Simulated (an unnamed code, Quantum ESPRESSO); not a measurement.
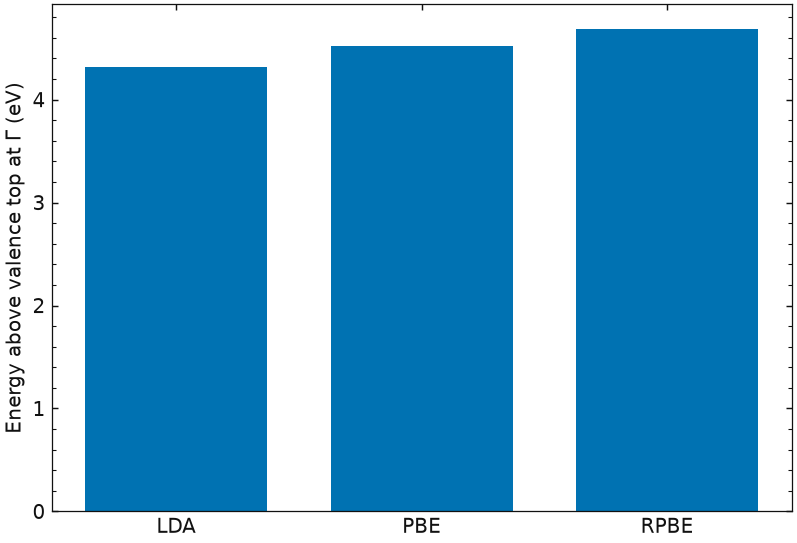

Lowest conduction level at Γ, counted from the valence-band top at Γ, by several methods on one cell of rocksalt SrO, space group Fm-3m (No. 225), 2 atoms in the primitive cell; cubic a = 5.028 Å. All runs are without spin-orbit coupling and carry no moments. The cell is at 10 GPa in PBE. The smallest gap lies off these points.

| method | program | Γ (eV) |
| --- | --- | --- |
| LDA | Quantum ESPRESSO | 4.32 |
| PBE | unnamed-code LAPW | 4.52 |
| RPBE | unnamed code | 4.69 |

> What does r2SCAN give? It was run as: r2SCAN, all-electron LAPW, 9×9×9 k mesh, Fermi-Dirac smearing of 0.05 eV (unnamed code).

A meta-GGA of this kind opens the gap over the LDA and GGA values shown, the highest of which is 4.69 eV (RPBE) at Γ. r2SCAN gives 5.20 eV at Γ, which is +0.68 eV from PBE at Γ.

> How do the methods rank at Γ?

From low to high: LDA 4.32, PBE 4.52, RPBE 4.69, r2SCAN 5.20 eV.

Settings. LDA: PseudoDojo 0.4.1 SR LDA standard, 9×9×9 k mesh, 1143 eV cutoff, Fermi-Dirac smearing of 0.05 eV (Quantum ESPRESSO 7.5). PBE: all-electron LAPW, 9×9×9 k mesh, Fermi-Dirac smearing of 0.05 eV (unnamed code). RPBE: unnamed-code PAW, 9×9×9 k mesh, 420 eV cutoff, Fermi-Dirac smearing of 0.05 eV (unnamed code).

These are four of the 12 methods that were run on this cell. Runs that lie over 0.07 eV from the median of the programs for their method weren't drawn. The runs come from different programs, which adds differences of its own. LDA, GGA and most meta-GGA functionals understate gaps. RPBE: the PAW data sets were made with another functional. Over all k points computed the smallest gap is 3.17 eV in LDA, 3.33 eV in PBE, 3.45 eV in RPBE and 3.82 eV in r2SCAN, from the valence top at Γ to the conduction bottom at (0, 0.444, 0.444) in reduced coordinates, and a mesh with an odd division can miss a smaller one.

Wall times with 2 atoms in the input: RPBE single point in the unnamed code, 0.65 s on 2 threads; PBE single point in the unnamed code, 5.2 s on one thread; r2SCAN single point in the unnamed code, 9.9 s on one thread. They ran on various AMD EPYC, Arm Neoverse and Intel Xeon processors. This isn't a like-for-like benchmark. The hosts were shared with other jobs. The unnamed code was a development build.
